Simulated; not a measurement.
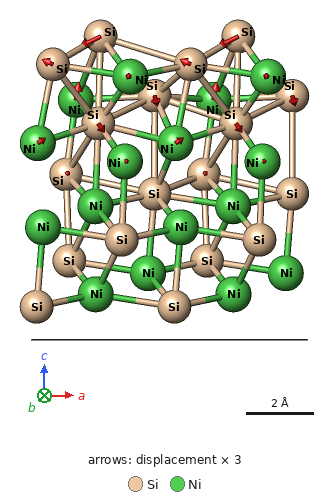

This is a constrained relaxation of a slab of composition Si₉Ni₈ (cut from the Pmmn phase). The starting structure is drawn; red arrows show the displacements, magnified 3 times.

The picture is a ball-and-stick view of the 2 × 1 repeat of the cell, outlined in the plane, without the vacuum (origin shifted), seen along the b axis.

Case: Si put at a hollow Si-Si-Ni site. The slab is the (1 1 1) face of SiNi with Si on it. 8 atoms are held fixed.

The calculation used DFT PBE, scalar-relativistic, plane waves, PAW.

The input:
```yaml
crystal:
  lattice:
    - [4.4666959248, 0.0, 0.0]
    - [2.0898574141, 5.2101446734, 0.0]
    - [0.0, 0.0, 26.4262818016]
  atoms:
    - { symbol: Si, position: [0.5577938508, 0.9451364438, 0.3216494876] }
    - { symbol: Ni, position: [0.9868887496, 0.0966833984, 0.3357896515] }
    - { symbol: Ni, position: [0.366328196, 0.354359989, 0.3598322939] }
    - { symbol: Si, position: [0.7954230948, 0.5059069435, 0.3739724579] }
    - { symbol: Si, position: [0.1755328327, 0.7621509063, 0.3978814282] }
    - { symbol: Ni, position: [0.6046277315, 0.9136978608, 0.4120215923] }
    - { symbol: Ni, position: [0.9840671779, 0.1713744514, 0.4360642347] }
    - { symbol: Si, position: [0.4131620767, 0.322921406, 0.4502043986] }
    - { symbol: Si, position: [0.772051672, 0.5824046676, 0.472250991] }
    - { symbol: Ni, position: [0.1984686822, 0.7307402597, 0.4869927303] }
    - { symbol: Ni, position: [0.5661004323, 0.9977448123, 0.5079316072] }
    - { symbol: Si, position: [0.0050118864, 0.144380914, 0.5302630611] }
    - { symbol: Si, position: [0.414353882, 0.3866447973, 0.5616895332] }
    - { symbol: Ni, position: [0.8429039689, 0.5638487133, 0.5572543336] }
    - { symbol: Ni, position: [0.2383405387, 0.8082156743, 0.5835501806] }
    - { symbol: Si, position: [0.6765023667, 0.9570110249, 0.5976135181] }
    - { symbol: Si, position: [0.0223494343, 0.1938350896, 0.6294000557] }
basis:
  ecutwfc: 420
kpoints:
  mp_grid: { grid: [7, 6, 1] }
hamiltonian:
  xc: pbe
scf:
  occupations: { method: gaussian, width: 0.1 }
output:
  forces: true
  eigenvalues: true
  write_density: true
  write_potential: true
  elf: true
  volumetric_format: npy
relax:
  adjacent_minimum: "off"
  f_tol: 0.03
  max_steps: 70
  constraints: [{ sites: [0, 1, 2, 3, 4, 5, 6, 7] }]
efield:
  axis: 3
  dipole_correction: true
  ramp_width: 0.04
```

Run as
```bash
dft run input.yaml --threads 4 --pin off --max-ram 10240MiB --backend cpu --events-out ev --progress --plain --runs-dir out
```

Question: What happened in the run?

Answer: After 4 accepted moves (5 points after the start) the energy has fallen by 0.287 eV per cell of the calculation. The largest force component left free by the constraints goes from 1.1 to 0.029 eV/Å. 1 step only repeated the SCF at the same geometry. The atom that moves furthest is Si17 (0.25 Å at 64° to the normal (−c side)). Largest moves by element: Si 0.25 Å, Ni 0.20 Å. The cell doesn't change. Some distances before and after: Ni14–Si17 2.711 → 2.370 Å, Si12–Si16 2.753 → 2.970 Å, Si9–Ni14 2.265 → 2.419 Å, Ni10–Si13 2.678 → 2.560 Å. Bond angles that change, for instance: Si13–Ni14–Si17 71.3° → 82.1°, Ni14–Si17–Si16 96.0° → 105.2°, Si9–Ni14–Si13 100.3° → 92.4°. The run took 8.4 min on 4 threads of Arm Neoverse V1 (shared host), peak memory 2.2 GiB.

Limits of the set-up: the periodic images lie only 4.5 Å apart, so the values are limited by the cell's size; an element that often carries a moment was run without spin polarisation.
